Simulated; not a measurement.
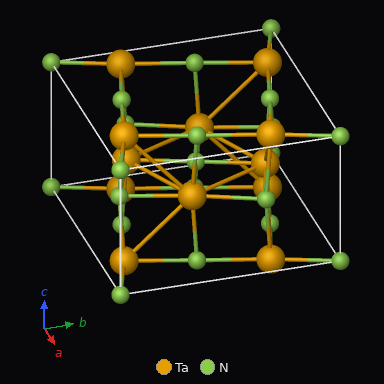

A ball-and-stick picture of a crystal structure, seen from a general direction. The edges of the conventional unit cell are marked. Cell: a = 6.865 Å, b = 6.865 Å, c = 4.264 Å, α = 90.00°, β = 90.00°, γ = 90.00°.

Summary of the structure:

It has the composition Ta4N5. Space group I4/m (No. 87), lattice body-centred tetragonal. Atoms per cell: 18 (8 Ta, 10 N). With all contacts inside bonding distance counted, the coordination numbers are Ta 10 and N 4 to 5 (mean 4.8). Some metal-metal contacts may not be counted.

The initial geometry was a structure listed in the Materials Project. Earlier steps of the study may have refined or changed the cell and positions. A calculation with the program used it as input.

The r2SCAN single point behind this (18 atoms in its input) took 2 min (wall time) on 2 threads of virtual AMD Turin (Zen 5), with a peak memory of 2.7 GiB. The host was shared, so the time is rough. The program was a development build.
